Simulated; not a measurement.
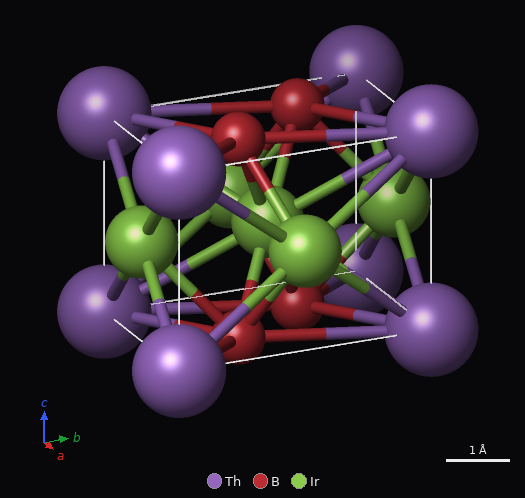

The figure gives a ball-and-stick picture of the atoms, viewed slightly off an axis. Lines trace the edges of the conventional unit cell. Cell: a = 5.49 Å, b = 5.49 Å, c = 3.23 Å, α = 90.00°, β = 90.00°, γ = 120.00°.

The initial geometry was a structure as deposited in the Crystallography Open Database. Earlier steps of the study may have refined or changed the cell and positions. It went into a calculation with the program.

### Caption:

Formula: ThB2Ir3. The symmetry is that of P6/mmm (No. 191), on a primitive hexagonal lattice. It belongs to the family called CeCo₃B₂ type. Cell content 1 Th, 2 B, 3 Ir; Z = 1. Th is coordinated by twelve Ir and six B (about 3.2 Å to Ir, 3.2 Å to B). The neighbours of B are six Ir and three Th (about 2.3 Å to Ir, 3.2 Å to Th). Some metal-metal contacts may not be counted. The bonds build a three-dimensional framework.

Level of theory and settings: unnamed code, DFT PBE, scalar-relativistic, plane waves, PAW, a kinetic-energy cutoff of 420 eV, a 6×6×10 mesh of k-points, Gaussian smearing of 0.05 eV, no spin polarisation.

### Does it come out as a metal, or with a gap?

No gap: in this calculation bands cross the Fermi level.

### Predict the Bader charges.

Th +1.76 e; B -0.02 e; Ir -0.57 e.

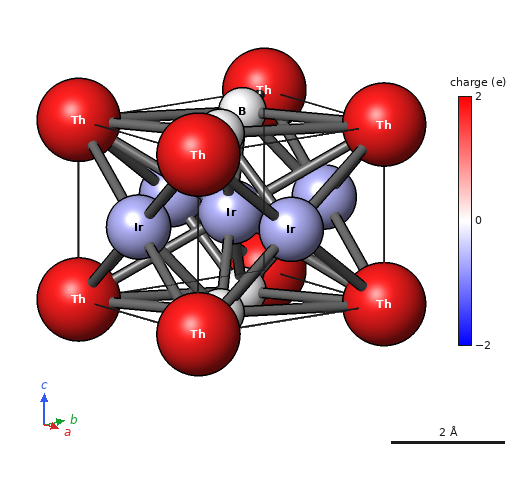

The atoms coloured by those charges. The run's cell of 6 atoms is drawn.

### Is this the optimised geometry for these settings?

Yes. All forces vanish to within 0.01 eV/Å. The pressure is 0.0 GPa, close to zero.

Timing: the PBE single point behind this (6 atoms in its input) took 20 s of wall time on 4 threads of Arm Neoverse V2, with a peak memory of 0.68 GiB. The command was `dft run input.yaml --threads 4 --pin off --max-ram 8192MiB --backend cpu --events-out ev --progress --plain --runs-dir out`. The host was shared with other jobs. The program was a development build.
